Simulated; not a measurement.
# Geometry relaxation of AlAs

The run: geometry relaxation of AlAs (2 atoms in the cell). Method and program: DFT PBE+D3(BJ), scalar-relativistic, plane waves, PAW, no spin polarisation.

The structure derives from an entry of the Crystallography Open Database. Figures and captions count atoms from 1; the log counts them from 0 in places.

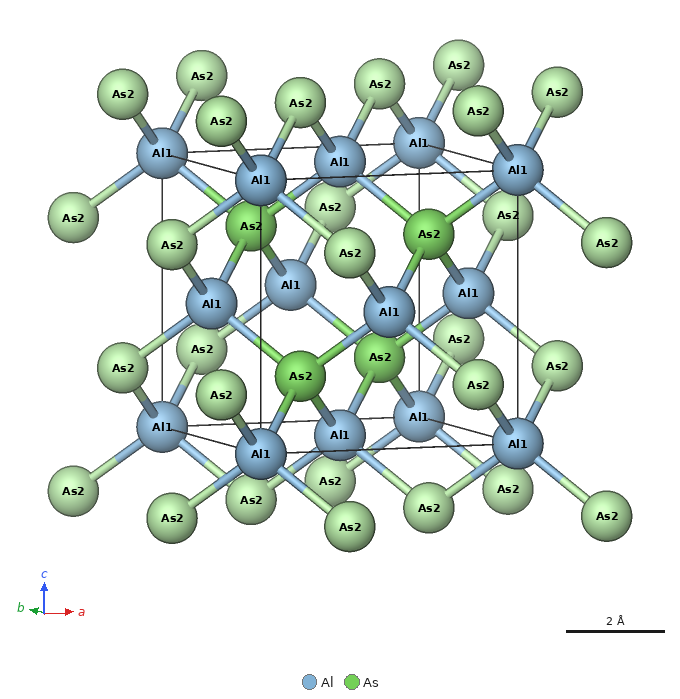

Figure 1. The input geometry (ball-and-stick view of the cell 4 times as large as that of the calculation, set on its symmetry axes, seen slightly off an axis; neighbours outside the cell are drawn fainter; atoms are numbered from 1 in the order of the input). An atom can appear more than once, as a periodic image. Near neighbours in the periodic cell (some may lie outside the picture): Al has 4 As at 2.45 Å; As has 4 Al at 2.45 Å.

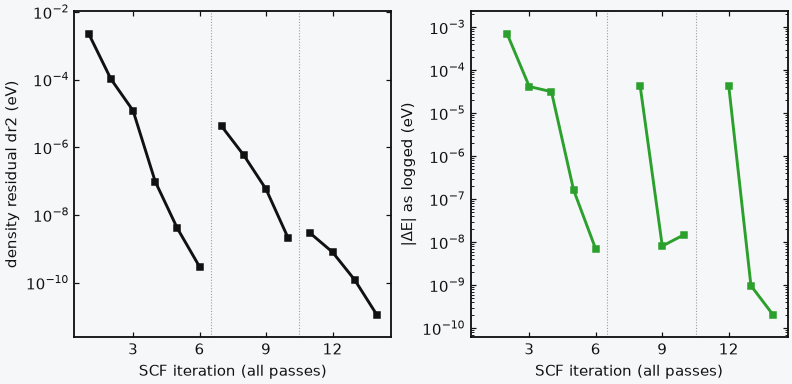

Figure 2. Convergence of the self-consistent field: density residual dr2 and size of the energy change against the SCF iteration. The dotted lines part the SCF passes of the relaxation: geometry steps, rejected trials and re-solves on a re-selected basis. The passes take 6, 4 and 4 iterations.

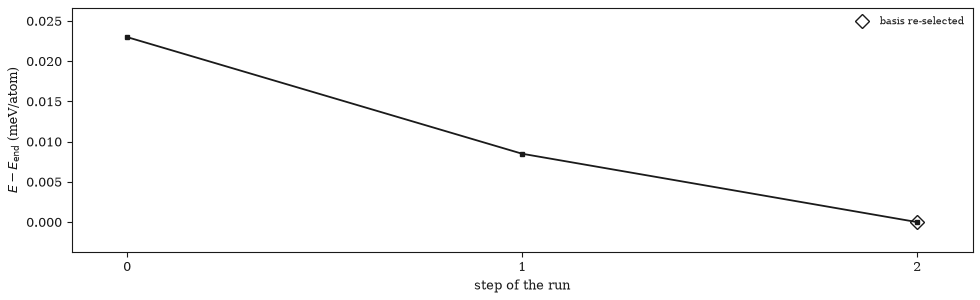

Figure 3. Progress of the relaxation, step by step (the first geometry is step 0 here and step 1 in the log). No atom moves by more than 0.005 Å relative to the cell. After 1 geometry step the energy has fallen by next to nothing (0.0 meV per atom). All forces vanish by symmetry, so only the cell relaxes. The pressure goes from 0.15 to 0.02 GPa. A last SCF at the same geometry on a re-selected plane-wave basis shifts the energy by next to nothing (0.0 meV per atom).

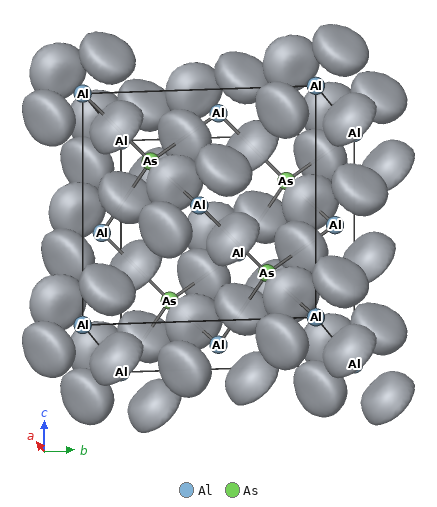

Figure 4. Isosurface of the electron localisation function at 0.75 (grey), seen at an oblique angle. Only the valence region is drawn (cores and ρ < 0.01 e/Å³ removed). Sticks mark near contacts. The outline is the cell set on symmetry axes. Values along some short contacts: The plotted fields are those of the smooth pseudo-waves, so they aren't physical inside the PAW spheres.

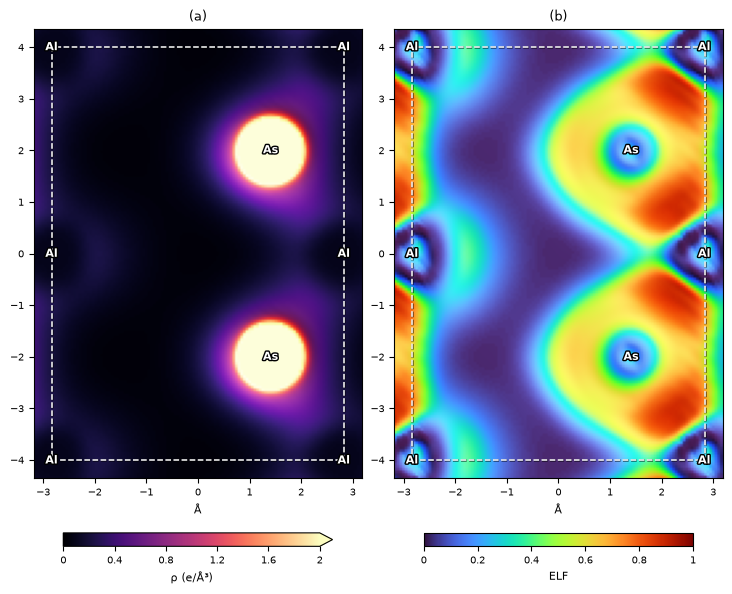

Figure 5. (a) valence electron density; (b) electron localisation function on the (011) plane of the conventional cell. The section cuts through Al and As sites. Away from the nuclei the density in this plane falls to 0.02 e/Å³ at its lowest.

The input that produced these results follows, with the program's output.

Input file:
```yaml
crystal:
  lattice:
    - [0.0, 2.8304, 2.8304]
    - [2.8304, 0.0, 2.8304]
    - [2.8304, 2.8304, 0.0]
  atoms:
    - { symbol: Al, position: [0.0, 0.0, 0.0] }
    - { symbol: As, position: [0.75, 0.75, 0.75] }
basis:
  ecutwfc: 420
kpoints:
  mp_grid: { grid: [8, 8, 8] }
hamiltonian:
  xc: pbe
  dispersion: d3bj
scf:
  occupations: { method: gaussian, width: 0.02 }
output:
  forces: true
  stress: true
  eigenvalues: true
  write_density: true
  write_potential: true
  elf: true
  volumetric_format: npy
relax:
  adjacent_minimum: "off"
  f_tol: 0.005
  max_steps: 80
  cell: { stress_tol: 0.05 }
```

Run as:
```bash
dft run input.yaml --threads 4 --pin off --max-ram 10240MiB --backend cpu --events-out ev --progress --plain --runs-dir out
```

What the program printed:
```
Engine: dft, x86_64-unknown-linux-gnu
Pseudopotentials: kind: paw
Pseudopotential: Al, paw, valence charge 3, recommended cutoff 420 eV (normal), Al.paw
Pseudopotential: As, paw, valence charge 15, recommended cutoff 420 eV (normal), As.paw
Functional definition: PBE
  parameter kappa = 0.804
  parameter beta = 0.06672455060314922
  exchange = pbe_x(kappa = kappa, mu = beta*pi^2/3)
  correlation = pbe_c(beta = beta)
Crystal: 2 atoms, lattice volume = 45.350 Å³
Basis set: ecut = 420 eV, 893 PW (Γ), exchange–correlation on 54×54×54 points (8 copies of the dense FFT grid, shifted against one another)
Bands: 13, of which v1, the nominal top of the filled ones, is band 9 counted from 1 (8 counted from 0)
Symmetry: 24 space group operations
Space group: F-43m (ITA 216), of the structure as read, at distance tolerance 3.6e-5 Å
k-points: 29 of 512 (time reversal used)
Non-local potential: Al, projectors of the file, l = 0: 2, l = 1: 2, l = 2: 1
Non-local potential: As, projectors of the file, l = 0: 2, l = 1: 2, l = 2: 3, l = 3: 1
PAW form: soft (Blöchl's): semilocal exchange-correlation on the pseudo side does not see the compensation charge
PAW one-centre angular grid: Al, 110 points (default); XC on 64 Gauss nodes
PAW one-centre angular grid: As, 590 points (default); XC on 64 Gauss nodes
Initial density: superposition of atomic densities (neutral atoms: chi_scale 0, normalization atom), corrected by the library's trained network
Initial wavefunctions: pseudopotential atomic-orbital guess
Functional: x = pbe(κ = 0.804, μ = 0.2195149727645171), c = pbe(β = 0.06672455060314922)
SCF iter   1: F=—  HF=-5395.236789 eV  |F-HF|=—  |Δ(HF+E_count)|=         —  Δρ=1.65e-3  dr2=2.26e-3  ethr=1.77e-3  ⟨swp⟩=6.1  Hψ=2339  notcnv=0
preconditioner: auto → none  [insulator: Δε(μ)=1.420 eV  Ē_g=9.908 eV  σ=0.020 eV  W_gap=1.00  n_scr=14 (ndim 8)  ℏωp=15.6 eV  f_vac=0.006  D(μ)=0.00/eV (n_scr^D=0)  ε∞_Penn≈3.5]
SCF iter   2: F=—  HF=-5395.236084 eV  |F-HF|=—  |Δ(HF+E_count)|=   7.05e-4  Δρ=4.86e-4  dr2=1.04e-4  ethr=1.26e-5  ⟨swp⟩=2.1  Hψ=807  notcnv=0
SCF iter   3: F=—  HF=-5395.236126 eV  |F-HF|=—  |Δ(HF+E_count)|=   4.17e-5  Δρ=1.96e-4  dr2=1.21e-5  ethr=5.77e-7  ⟨swp⟩=1.9  Hψ=463  notcnv=0
SCF iter   4: F=—  HF=-5395.236094 eV  |F-HF|=—  |Δ(HF+E_count)|=   3.16e-5  Δρ=2.07e-5  dr2=9.71e-8  ethr=6.71e-8  ⟨swp⟩=2.0  Hψ=493  notcnv=0
iter 5 did not close the SCF: its close was put off for the readings that it lacked (scf_convergence_deferred on its scf_iter line)
SCF iter   5: F=-5395.236094 eV  HF=-5395.236094 eV  |F-HF|=1.52e-8  |Δ(HF+E_count)|=   1.63e-7  Δρ=2.79e-6  dr2=4.00e-9  ethr=5.39e-10  ⟨swp⟩=2.0  Hψ=638  notcnv=0
SCF iter   6: F=-5395.236094 eV  HF=-5395.236094 eV  |F-HF|=6.70e-10  |Δ(HF+E_count)|=   6.82e-9  Δρ=1.11e-6  dr2=2.94e-10  ethr=2.22e-11  ⟨swp⟩=4.9  Hψ=1872  notcnv=0
SCF 1 converged in 6 iterations: F = -5395.236094 eV  dr2 = 2.94e-10
  greatest PAW one-centre occupation: 0.999 electrons in one spin orbital (limit 2), on the As atom at site 1 (counted from 0), in its partial waves of l = 2
relax step   1: F+E_penalty+E_count = -5395.23609420 eV  Δ(F+E_penalty+E_count) = +0.000e0 eV  max|allowed force component| = 1.081e-16 eV/Å  Δτ_max = 0.0000 Å  P = +0.152 GPa  Ω = 45.350 Å³  (6 SCF iters, dr2 threshold 1.00e-7 eV, accepted)
Crystal: 2 atoms, lattice volume = 45.431 Å³
Initial density: handed on by an earlier stage of this run
Initial wavefunctions: those handed on with the density
iter 1 solved again at ethr=2.43e-8 eV; its pass at ethr=3.10e-3 eV (dr2=4.38e-6 eV) is discarded
SCF iter   1: F=—  HF=-5395.236166 eV  |F-HF|=—  |Δ(HF+E_count)|=         —  Δρ=7.63e-5  dr2=4.14e-6  ethr=2.43e-8  ⟨swp⟩=2.3  Hψ=2482  notcnv=0
preconditioner: auto → none  [insulator: Δε(μ)=1.447 eV  Ē_g=9.911 eV  σ=0.020 eV  W_gap=1.00  n_scr=14 (ndim 8)  ℏωp=15.6 eV  f_vac=0.005  D(μ)=0.00/eV (n_scr^D=0)  ε∞_Penn≈3.5]
SCF iter   2: F=—  HF=-5395.236123 eV  |F-HF|=—  |Δ(HF+E_count)|=   4.37e-5  Δρ=3.37e-5  dr2=5.76e-7  ethr=2.30e-8  ⟨swp⟩=2.1  Hψ=466  notcnv=0
SCF iter   3: F=—  HF=-5395.236123 eV  |F-HF|=—  |Δ(HF+E_count)|=   8.09e-9  Δρ=8.49e-6  dr2=5.76e-8  ethr=3.20e-9  ⟨swp⟩=2.4  Hψ=631  notcnv=0
SCF iter   4: F=-5395.236123 eV  HF=-5395.236123 eV  |F-HF|=1.71e-9  |Δ(HF+E_count)|=   1.50e-8  Δρ=2.69e-6  dr2=2.05e-9  ethr=3.19e-10  ⟨swp⟩=7.1  Hψ=1875  notcnv=0
SCF 2 converged in 4 iterations: F = -5395.236123 eV  dr2 = 2.05e-9
relax step   2: F+E_penalty+E_count = -5395.23612275 eV  Δ(F+E_penalty+E_count) = -2.855e-5 eV  max|allowed force component| = 1.493e-17 eV/Å  Δτ_max = 0.0000 Å  P = +0.019 GPa  Ω = 45.431 Å³  energy of the carried Pulay correction = -1.494e-5 eV  (4 SCF iters, dr2 threshold 5.75e-8 eV, accepted)
Initial wavefunctions: pseudopotential atomic-orbital guess (no wavefunctions were taken with the density)
iter 1 solved again at ethr=1.33e-7 eV; its pass at ethr=3.10e-3 eV (dr2=2.39e-5 eV) is discarded
SCF iter   1: F=—  HF=-5395.236183 eV  |F-HF|=—  |Δ(HF+E_count)|=         —  Δρ=3.22e-6  dr2=2.86e-9  ethr=1.33e-7  ⟨swp⟩=2.7  Hψ=3242  notcnv=0
eigensolver tolerance schedule: the retry pair's looser diagonalisation over-reported the residual by 8369.23 of it (diagonalisation noise at 0.56 of the residual, at the tolerance the schedule requests for it); recorded, not acted on — ethr = c·dr2/N_el stays at c = 1.0e-1
preconditioner: auto → none  [insulator: Δε(μ)=1.448 eV  Ē_g=9.911 eV  σ=0.020 eV  W_gap=1.00  n_scr=14 (ndim 8)  ℏωp=15.6 eV  f_vac=0.005  D(μ)=0.00/eV (n_scr^D=0)  ε∞_Penn≈3.5]
SCF iter   2: F=—  HF=-5395.236140 eV  |F-HF|=—  |Δ(HF+E_count)|=   4.25e-5  Δρ=1.69e-6  dr2=7.93e-10  ethr=1.59e-11  ⟨swp⟩=2.9  Hψ=696  notcnv=0
SCF iter   3: F=—  HF=-5395.236140 eV  |F-HF|=—  |Δ(HF+E_count)|=  9.70e-10  Δρ=5.92e-7  dr2=1.20e-10  ethr=4.41e-12  ⟨swp⟩=2.0  Hψ=440  notcnv=0
SCF iter   4: F=-5395.236140 eV  HF=-5395.236140 eV  |F-HF|=1.27e-11  |Δ(HF+E_count)|=  2.02e-10  Δρ=1.28e-7  dr2=1.11e-11  ethr=1.00e-12  ⟨swp⟩=4.0  Hψ=1569  notcnv=0
SCF 3 converged in 4 iterations: F = -5395.236140 eV  dr2 = 1.11e-11
relax step   3: F+E_penalty+E_count = -5395.23614005 eV  Δ(F+E_penalty+E_count) = -1.731e-5 eV  max|allowed force component| = 2.920e-17 eV/Å  Δτ_max = 0.0000 Å  P = +0.019 GPa  Ω = 45.431 Å³  stress off target by 1.94e-2 GPa  SCF on the basis re-selected at this cell (its energy is not comparable with the rows above)  (4 SCF iters)
basis re-selected at this cell: Δ(F+E_penalty+E_count) = -1.731e-5 eV, ΔP = +0.001 GPa vs the last step (what re-selecting the basis moved, of the pressure what is left beyond the Pulay correction that the steps carried, after the strain that the cell walked since its last selection, with what the two solves' SCF thresholds leave and, on support functions, any second-order correction that the steps lacked; it is no measure of the basis error at this ecutwfc). This SCF's stress stands 1.94e-2 GPa from its target on what of the cell is left free (relax.cell.stress_tol is 5.00e-2 GPa) and its largest allowed force component is 2.92e-17 eV/Å (relax.f_tol is 5.00e-3 eV/Å): within both
SCF converged after 4 iterations
Free energy (F): -5395.236140 eV
Harris-Foulkes:  -5395.236140 eV  (|F-HF|=1.27e-11)
Internal energy: -5395.236140 eV  (E = F + TS)
E sigma→0 (E₀):  -5395.236140 eV
Fermi energy:    7.071293 eV
--- Per-component energies (eV) ---
  E_band       = -266.632437
  E_kinetic    = 126.760693
  E_local      = -2114.990175  (includes V_loc(G=0)·N_el)
  E_nonlocal   = -659.944597
  E_hartree    = 1131.193578
  E_xc         = -119.089825
  E_vxc        = -108.428235  (∫ρ·V_xc dr)
  E_paw        = -2303.070636  (= ΣΔE_a)
  E_vpaw       = 227.582875  (= ΣTr[D̂ρ^β])
  E_aug_tail   = 0.000006  (compensation charges beyond the density's cutoff)
  E_ewald      = -1455.461916
  E_disp       = -0.633268  (pairwise vdW)
  E_smearing   = -0.000000  (= −TS)
  E_closure    = 0.000000  (closes the sum)
  Σ components = -5395.236140   (vs F -5395.236140, Δ=0.00e0)
--- Forces (eV/Å), atoms counted from 1 ---
  atom   1  Al    -0.00000000    -0.00000000    -0.00000000
  atom   2  As     0.00000000    -0.00000000     0.00000000
  max |Σ_I F_I| component: 5.26e-17 eV/Å
--- Stress (GPa, compression-positive) ---
        0.019355      -0.000000      -0.000000
       -0.000000       0.019355       0.000000
       -0.000000       0.000000       0.019355
  P = ⅓ Tr σ = 0.0194 GPa (0.194 kbar)
--- Band table (eV; the first three rows and the last of 29) ---
  k-point 0: bands = ["-28.0206", "-28.0206", "-28.0206", "-28.0101", "-28.0101", "-5.5061", "6.3474", "6.3474", "6.3474", "8.3871", "10.6477", "10.6477", "10.6477"]
  k-point 1: bands = ["-28.0206", "-28.0205", "-28.0205", "-28.0101", "-28.0101", "-5.3538", "4.9241", "6.1875", "6.1875", "9.1366", "10.9285", "10.9285", "11.0477"]
  k-point 2: bands = ["-28.0205", "-28.0202", "-28.0202", "-28.0100", "-28.0100", "-4.9314", "2.9719", "5.8716", "5.8716", "8.9634", "11.2687", "11.2687", "12.7931"]
  k-point 28: bands = ["-28.0203", "-28.0199", "-28.0188", "-28.0103", "-28.0096", "-3.5168", "1.2760", "3.1855", "3.5399", "10.6757", "11.9887", "12.0565", "12.4120"]
--- Relaxed structure (2 steps of the walk, 2 accepted, 1 SCFs on fresh bases) ---
  F+E_penalty+E_count = -5395.23614005 eV   max|allowed force component| = 2.920e-17 eV/Å   (the final SCF, on the basis selected at the relaxed cell)
  cell:  # Å, volume = 45.4314 Å³
    - [-1.044551266743596e-33, 2.8320999231140753, 2.8320999231140753]
    - [2.8320999231140753, 2.4203017156254055e-33, 2.8320999231140753]
    - [2.8320999231140753, 2.8320999231140753, 2.2419636944740597e-33]
  atoms:
    - { symbol: Al, position: [5.867947303935188e-34, -5.598604712904492e-34, -5.288506335073099e-34] }
    - { symbol: As, position: [0.7499999999999999, 0.7499999999999999, 0.7499999999999999] }
```

Trajectory as extended XYZ (Å, eV, eV/Å), 3 frames, from step=1 to step=3:
```
2
Lattice="0.0000 2.8304 2.8304 2.8304 0.0000 2.8304 2.8304 2.8304 0.0000" Properties=species:S:1:pos:R:3:forces:R:3 step=1 energy=-5395.23609 pressure_GPa=0.15
Al    0.0000    0.0000    0.0000    0.0000   0.0000   0.0000
As    4.2456    4.2456    4.2456    0.0000   0.0000   0.0000
2
Lattice="0.0000 2.8321 2.8321 2.8321 0.0000 2.8321 2.8321 2.8321 0.0000" Properties=species:S:1:pos:R:3:forces:R:3 step=2 energy=-5395.23612 pressure_GPa=0.02
Al    0.0000    0.0000    0.0000    0.0000   0.0000   0.0000
As    4.2481    4.2481    4.2481    0.0000   0.0000   0.0000
2
Lattice="0.0000 2.8321 2.8321 2.8321 0.0000 2.8321 2.8321 2.8321 0.0000" Properties=species:S:1:pos:R:3:forces:R:3 step=3 energy=-5395.23614 pressure_GPa=0.02
Al    0.0000    0.0000    0.0000    0.0000   0.0000   0.0000
As    4.2481    4.2481    4.2481    0.0000   0.0000   0.0000
```

Results in brief:

| quantity | value |
| --- | --- |
| outcome | converged |
| space group (tolerance 0.01 Å) | F-43m (216) |
| electrons treated | 18 |
| free energy | −5395.2361 eV |
| Fermi energy | 7.071 eV |
| gap on the k-point mesh | 1.45 eV |
| pressure | 0.02 GPa |
| final volume | 45.43 Å³ |
| largest force (length of the vector) at the end | under 0.001 eV/Å |
| final cell | a = 4.005 Å, b = 4.005 Å, c = 4.005 Å, α = 60.00°, β = 60.00°, γ = 60.00° |
| hardware | 4 threads of Intel Xeon (Granite Rapids), 32 GiB of memory available, shared host |
| wall time | 1.3 s (CPU time 4 s) |
| peak memory | 0.4 GiB |
